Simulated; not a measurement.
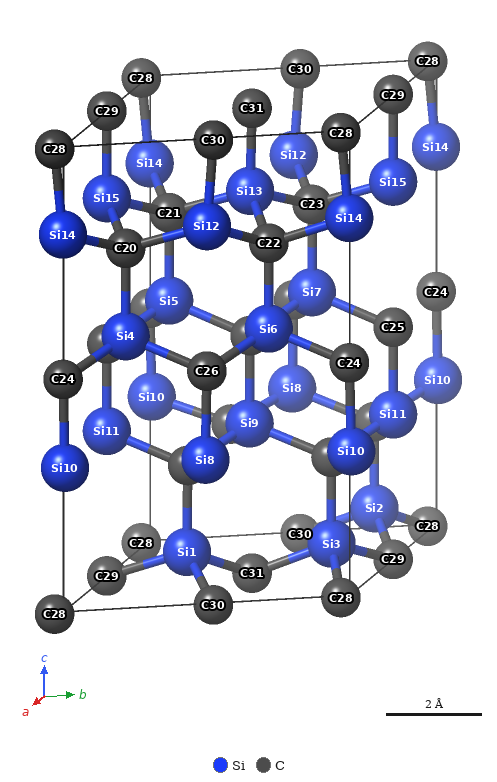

Fig. 1: The structure as given in the input (ball-and-stick view of the cell of the calculation, seen slightly off an axis; atoms are numbered from 1 in the order of the input). An atom can appear more than once, as a periodic image.

## What a change does: geometry relaxation on Si$_{15}$C$_{16}$

System: Si$_{15}$C$_{16}$ (defect cell, 31 atoms in the cell, total charge −1).
Method of the first run: DFT PBE, scalar-relativistic, plane waves, PAW, spin-polarised.

The structure derives from a Materials Project entry. Text and figures count atoms from 1; the logs count them from 0 in places.

**The input, the first run**
```yaml
crystal:
  lattice:
    - [6.1882403624, -1.0e-10, 0.0]
    - [-3.0941201812, -5.3591733585, 0.0]
    - [0.0, 0.0, -10.1293391981]
  atoms:
    - { symbol: Si, position: [0.6649648972, 0.3299297944, 0.0658291965] }
    - { symbol: Si, position: [0.1700702056, 0.8350351028, 0.0658291965] }
    - { symbol: Si, position: [0.6649648972, 0.8350351028, 0.0658291965] }
    - { symbol: Si, position: [0.8343318035, 0.1671659018, 0.5615160379] }
    - { symbol: Si, position: [0.3328340982, 0.1671659018, 0.5615160379] }
    - { symbol: Si, position: [0.8333333333, 0.6666666667, 0.5601707758] }
    - { symbol: Si, position: [0.3328340982, 0.6656681965, 0.5615160379] }
    - { symbol: Si, position: [0.00318191, 0.49681809, 0.3101266067] }
    - { symbol: Si, position: [0.49363618, 0.49681809, 0.3101266067] }
    - { symbol: Si, position: [0.00318191, 1.00636382, 0.3101266067] }
    - { symbol: Si, position: [0.5, 1.0, 0.3124646645] }
    - { symbol: Si, position: [-0.0010921538, 0.5010921538, 0.8115938415] }
    - { symbol: Si, position: [0.5021843076, 0.5010921538, 0.8115938415] }
    - { symbol: Si, position: [-0.0010921538, 0.9978156924, 0.8115938415] }
    - { symbol: Si, position: [0.5, 1.0, 0.8130798427] }
    - { symbol: C, position: [0.1666666667, 0.3333333333, 0.2643853863], spin: 0.75 }
    - { symbol: C, position: [0.6664449699, 0.3328899397, 0.2518850459] }
    - { symbol: C, position: [0.1671100603, 0.8335550301, 0.2518850459] }
    - { symbol: C, position: [0.6664449699, 0.8335550301, 0.2518850459] }
    - { symbol: C, position: [0.833136142, 0.166568071, 0.7505287121] }
    - { symbol: C, position: [0.333431929, 0.166568071, 0.7505287121] }
    - { symbol: C, position: [0.8333333333, 0.6666666667, 0.7438316689] }
    - { symbol: C, position: [0.333431929, 0.666863858, 0.7505287121] }
    - { symbol: C, position: [-0.0007249223, -0.0014498446, 0.4999189632] }
    - { symbol: C, position: [0.5, 0.0, 0.5000912374] }
    - { symbol: C, position: [-0.0007249223, 0.5007249223, 0.4999189632] }
    - { symbol: C, position: [0.5014498446, 0.5007249223, 0.4999189632] }
    - { symbol: C, position: [-0.0182246672, -0.0364493345, 0.9936704065], spin: 0.75 }
    - { symbol: C, position: [0.5, 0.0, 1.0006221814] }
    - { symbol: C, position: [-0.0182246672, 0.5182246672, 0.9936704065], spin: 0.75 }
    - { symbol: C, position: [0.5364493345, 0.5182246672, 0.9936704065], spin: 0.75 }
  host:
    lattice:
      - [3.0941201812, 0.0, 0.0]
      - [-1.5470600906, 2.6795866793, 0.0]
      - [0.0, 0.0, 10.1293391981]
    atoms:
      - { symbol: Si, position: [0.6666666667, 0.3333333333, 0.9378441878] }
      - { symbol: Si, position: [0.3333333333, 0.6666666667, 0.4378441878] }
      - { symbol: Si, position: [0.0, 0.0, 0.6878995565] }
      - { symbol: Si, position: [0.0, 0.0, 0.1878995565] }
      - { symbol: C, position: [0.6666666667, 0.3333333333, 0.7498074459] }
      - { symbol: C, position: [0.3333333333, 0.6666666667, 0.2498074459] }
      - { symbol: C, position: [0.0, 0.0, 0.5004478099] }
      - { symbol: C, position: [0.0, 0.0, 0.0004478099] }
total_charge: -1
basis:
  ecutwfc: 420
  xc_grid: 2
kpoints:
  mp_grid: { grid: [2, 2, 2], shift: [0.0, 0.0, 0.0] }
hamiltonian:
  xc: pbe
scf:
  occupations: { method: gaussian, width: 0.01 }
output:
  forces: true
  stress: false
  eigenvalues: true
  populations: true
  charged_corrections:
    defect_position: [0.16666667, 0.33333333, 0.06215581]
    epsilon: [[10.3446, 0.0, 0.0], [0.0, 10.3446, 0.0], [0.0, 0.0, 11.0257]]
  write_density: true
  write_potential: true
  elf: true
  volumetric_format: npy
magnetization:
  spin_polarized: true
relax:
  adjacent_minimum: "off"
  f_tol: 0.025
  max_steps: 45
```

Command:
```bash
dft run input.yaml --threads 4 --pin off --max-ram 10240MiB --backend cpu --events-out ev --progress --plain --runs-dir out
```

Hardware: 4 threads of AMD EPYC (Zen 5), 32 GiB of memory available, shared host.

**Output, shortened to warnings, some set-up lines, iterations and results (the first run)**
```
Basis set: ecut = 420 eV, 6603 PW (Γ), exchange–correlation on 90×90×144 points (8 copies of the dense FFT grid, shifted against one another)
Symmetry: 6 space group operations
k-points: 4 of 8
Initial density: superposition of atomic densities (chi_scale 0.1, normalization cell)
[...]
SCF iter   1: F=—  HF=-13566.016655 eV  |F-HF|=—  |Δ(HF+E_count)|=         —  Δρ=7.52e-2 (↑6.84e-2 ↓7.52e-2)  dr2=8.23e1  dr2_m=3.32e-1  M=0.714 μB ∫|m|=1.096 μB  β_m=0.30  …
SCF iter   2: F=—  HF=-13548.753206 eV  |F-HF|=—  |Δ(HF+E_count)|=    1.73e1  Δρ=4.27e-2 (↑3.82e-2 ↓4.27e-2)  dr2=2.52e1  dr2_m=1.63e-1  M=1.000 μB ∫|m|=1.229 μB  β_m=0.30  …
SCF iter   3: F=—  HF=-13541.838011 eV  |F-HF|=—  |Δ(HF+E_count)|=    6.92e0  Δρ=1.60e-2 (↑1.60e-2 ↓1.57e-2)  dr2=1.71e0  dr2_m=1.60e-1  M=0.500 μB ∫|m|=0.793 μB  β_m=0.30  …
SCF iter   4: F=—  HF=-13541.730409 eV  |F-HF|=—  |Δ(HF+E_count)|=   1.08e-1  Δρ=1.13e-2 (↑1.13e-2 ↓1.08e-2)  dr2=7.35e-1  dr2_m=9.44e-2  M=0.500 μB ∫|m|=0.734 μB  β_m=0.30  …
SCF iter   5: F=—  HF=-13541.718796 eV  |F-HF|=—  |Δ(HF+E_count)|=   1.16e-2  Δρ=4.41e-3 (↑4.38e-3 ↓4.41e-3)  dr2=2.67e-2  dr2_m=5.31e-2  M=0.500 μB ∫|m|=0.689 μB  β_m=0.30  …
[... 21 lines ...]
SCF iter   4: F=—  HF=-13541.777709 eV  |F-HF|=—  |Δ(HF+E_count)|=   1.35e-4  Δρ=7.96e-6 (↑7.96e-6 ↓5.55e-6)  dr2=2.42e-7  dr2_m=7.02e-8  M=0.500 μB ∫|m|=0.544 μB  β_m=0.78  …
SCF iter   5: F=-13541.777709 eV  HF=-13541.777709 eV  |F-HF|=2.95e-9  |Δ(HF+E_count)|=   1.57e-7  Δρ=1.32e-6 (↑1.17e-6 ↓1.32e-6)  dr2=1.68e-8  dr2_m=2.08e-9  M=0.500 μB …
SCF iter   6: F=-13541.777709 eV  HF=-13541.777709 eV  |F-HF|=5.02e-10  |Δ(HF+E_count)|=   4.83e-9  Δρ=4.95e-7 (↑4.95e-7 ↓3.73e-7)  dr2=2.40e-9  dr2_m=9.52e-11  M=0.500 μB …
SCF 3 converged in 6 iterations: F = -13541.777709 eV  dr2 = 2.40e-9
relax step   3: F+E_penalty+E_count = -13541.77770934 eV  Δ(F+E_penalty+E_count) = -2.695e-4 eV  max|allowed force component| = 5.276e-3 eV/Å  Δτ_max = 0.0035 Å  (6 SCF …
SCF converged after 6 iterations
Magnetization: 0.5000 μB (62.7500 up, 62.2500 down)
Absolute magnetization: 0.5450 μB (∫|ρ↑−ρ↓|, with the PAW one-centre terms)
Spin contamination: 0.0021 ħ² per cell (⟨S²⟩ above its minimum at these occupations)
Per-site moments (μB) at R_I (Å): [(-0.00022177415117338451, 0.7668281012709616), (-0.0002217741511734097, 0.7668281012709617), (-0.0002217741511733837, 0.7668281012709615), (-0.00010529471379520203, 0.7810272689250249), (-0.00010529471379519088, 0.7810272689250252), (0.0023572299508619783, …
Free energy (F): -13541.777709 eV
Harris-Foulkes:  -13541.777709 eV  (|F-HF|=5.02e-10)
Internal energy: -13541.777709 eV  (E = F + TS)
E sigma→0 (E₀):  -13541.777709 eV
Entropy (-TS):   -0.000001 eV (-0.000 meV/atom)
Fermi energy:    9.719523 eV
--- Per-component energies (eV) ---
  E_band       = 357.808862
  E_kinetic    = 2125.317495
  E_local      = -1907.444108  (includes V_loc(G=0)·N_el)
  E_nonlocal   = 807.964394
  E_hartree    = 589.968300
  E_xc         = -1633.940357
  E_vxc        = -1704.047199  (∫ρ·V_xc dr)
  E_paw        = -9280.007834  (= ΣΔE_a)
  E_vpaw       = -143.918904  (= ΣTr[D̂ρ^β])
  E_aug_tail   = 0.000191  (compensation charges beyond the density's cutoff)
  E_ewald      = -4243.635790
  E_smearing   = -0.000001  (= −TS)
  E_closure    = 0.000000  (closes the sum)
  E_deformation_potential = -17.062302  (in the stress; not in F)
  Σ components = -13541.777709   (vs F -13541.777709, Δ=0.00e0)
--- Forces (eV/Å), atoms counted from 1 ---
  atom   1  Si    -0.00000000    -0.00024489     0.00325124
[...]
```

For the second run the input was changed thus:
```diff
-  occupations: { method: gaussian, width: 0.01 }
+  occupations: { method: tetrahedron_uncorrected }
-  stress: false
-  populations: true
-  charged_corrections:
-    defect_position: [0.16666667, 0.33333333, 0.06215581]
-    epsilon: [[10.3446, 0.0, 0.0], [0.0, 10.3446, 0.0], [0.0, 0.0, 11.0257]]
-  write_density: true
-  write_potential: true
-  elf: true
-  volumetric_format: npy
```

How does the second run compare with the first run?

The total energy of the second run is 2.6 meV per atom higher, which measures the change of settings and not a stability. The net moment of the cell goes from 0.50 to 0.76 μB. The SCF takes 34 iterations over all geometry steps against 25.

**Output, shortened to warnings, some set-up lines, iterations and results (the second run)**
```
Warning: relax: with tetrahedron occupations the Hellmann–Feynman forces and the energy need not agree along the walk (scf.occupations.method in the input reference, under Limitations); prefer a smearing scheme for the relaxation and re-run the relaxed geometry with tetrahedron occupations for the final energies/DOS
Basis set: ecut = 420 eV, 6603 PW (Γ), exchange–correlation on 90×90×144 points (8 copies of the dense FFT grid, shifted against one another)
Symmetry: 6 space group operations
k-points: 4 of 8
Initial density: superposition of atomic densities (chi_scale 0.1, normalization cell)
[...]
SCF iter   1: F=—  HF=-13565.997011 eV  |F-HF|=—  |Δ(HF+E_count)|=         —  Δρ=7.48e-2 (↑6.86e-2 ↓7.48e-2)  dr2=8.23e1  dr2_m=2.73e-1  M=0.993 μB ∫|m|=1.318 μB  β_m=0.30  …
SCF iter   2: F=—  HF=-13550.844650 eV  |F-HF|=—  |Δ(HF+E_count)|=    1.52e1  Δρ=4.70e-2 (↑4.25e-2 ↓4.70e-2)  dr2=3.18e1  dr2_m=1.57e-1  M=0.961 μB ∫|m|=1.207 μB  β_m=0.30  …
SCF iter   3: F=—  HF=-13541.763482 eV  |F-HF|=—  |Δ(HF+E_count)|=    9.08e0  Δρ=1.61e-2 (↑1.51e-2 ↓1.61e-2)  dr2=1.90e0  dr2_m=1.13e-1  M=0.901 μB ∫|m|=1.108 μB  β_m=0.30  …
SCF iter   4: F=—  HF=-13541.588237 eV  |F-HF|=—  |Δ(HF+E_count)|=   1.75e-1  Δρ=7.44e-3 (↑7.44e-3 ↓6.57e-3)  dr2=3.04e-1  dr2_m=6.91e-2  M=0.801 μB ∫|m|=0.974 μB  β_m=0.30  …
SCF iter   5: F=—  HF=-13541.634701 eV  |F-HF|=—  |Δ(HF+E_count)|=   4.65e-2  Δρ=4.55e-3 (↑4.55e-3 ↓3.69e-3)  dr2=5.73e-2  dr2_m=4.09e-2  M=0.766 μB ∫|m|=0.912 μB  β_m=0.30  …
[... 32 lines ...]
SCF iter   1: F=—  HF=-13541.695792 eV  |F-HF|=—  |Δ(HF+E_count)|=         —  Δρ=1.43e-6 (↑1.06e-6 ↓1.43e-6)  dr2=7.82e-8  dr2_m=7.66e-10  M=0.763 μB ∫|m|=0.813 μB  β_m=0.30  …
SCF iter   2: F=-13541.695792 eV  HF=-13541.695792 eV  |F-HF|=4.84e-8  |Δ(HF+E_count)|=   2.58e-7  Δρ=1.10e-6 (↑8.55e-7 ↓1.10e-6)  dr2=6.07e-8  dr2_m=4.75e-10  M=0.763 μB …
SCF iter   3: F=-13541.695793 eV  HF=-13541.695793 eV  |F-HF|=1.25e-8  |Δ(HF+E_count)|=   1.61e-7  Δρ=2.84e-7 (↑2.69e-7 ↓2.84e-7)  dr2=1.37e-8  dr2_m=2.09e-11  M=0.763 μB …
SCF 4 converged in 3 iterations: F = -13541.695793 eV  dr2 = 1.37e-8
relax step   4: F+E_penalty+E_count = -13541.69579259 eV  Δ(F+E_penalty+E_count) = -4.673e-7 eV  max|allowed force component| = 1.950e-2 eV/Å  Δτ_max = 0.0000 Å  (3 SCF …
SCF converged after 3 iterations
Magnetization: 0.7627 μB (62.8814 up, 62.1186 down)
Absolute magnetization: 0.8138 μB (∫|ρ↑−ρ↓|, with the PAW one-centre terms)
Spin contamination: 0.0043 ħ² per cell (⟨S²⟩ above its minimum at these occupations)
Per-site moments (μB) at R_I (Å): [(-0.00037570427143778174, 0.7651876554451025), (-0.00037570427143771945, 0.7651876554451021), (-0.0003757042714377478, 0.7651876554451019), (-7.857974294739454e-5, 0.7815361210556754), (-7.857974294740201e-5, 0.7815361210556757), (0.0034273693415557993, …
Free energy (F): -13541.695793 eV
Harris-Foulkes:  -13541.695793 eV  (|F-HF|=1.25e-8)
Internal energy: -13541.680610 eV  (E = F + TS)
E sigma→0 (E₀):  -13541.695793 eV
Entropy (-TS):   -0.015183 eV (-0.490 meV/atom)
Fermi energy:    9.783320 eV
--- Per-component energies (eV) ---
  E_band       = 358.266448
  E_kinetic    = 2125.839289
  E_local      = -1905.526152  (includes V_loc(G=0)·N_el)
  E_nonlocal   = 807.892346
  E_hartree    = 589.060441
  E_xc         = -1633.958722
  E_vxc        = -1704.067582  (∫ρ·V_xc dr)
  E_paw        = -9280.061050  (= ΣΔE_a)
  E_vpaw       = -143.992748  (= ΣTr[D̂ρ^β])
  E_aug_tail   = 0.000192  (compensation charges beyond the density's cutoff)
  E_ewald      = -4244.926953
  E_smearing   = -0.015183  (= −TS)
  E_closure    = -0.000000  (closes the sum)
  E_deformation_potential = -17.062302  (in the stress; not in F)
  Σ components = -13541.695793   (vs F -13541.695793, Δ=0.00e0)
--- Forces (eV/Å), atoms counted from 1 ---
  atom   1  Si     0.00000000     0.00481013    -0.00505061
[...]
```

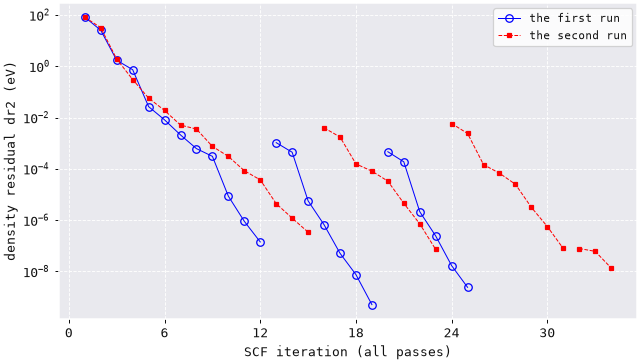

Fig. 2: Convergence of the two runs: density residual dr2 against the SCF iteration. A break in a curve parts two SCF passes. The first run takes 25 iterations in all, and the second run takes 34.

**The two runs side by side**

```tsv
quantity	the first run	the second run
outcome	converged	converged
free energy per atom (eV)	−436.8315	−436.8289
gap on the mesh (eV)	0.00	0.00
net moment of the cell (μB)	0.50	0.76
absolute moment of the cell (μB)	0.54	0.81
largest force (eV/Å)	0.005	0.020
SCF iterations	25	34
irreducible k-points	4	4
wall time (shared host)	6.3 s	5.8 s
```

For both runs: The cell is charged and computed with a neutralising background, so its energy and pressure depend on the cell and aren't those of a real crystal. The k-point mesh may be coarse for a cell of this size, so the results may not be converged.
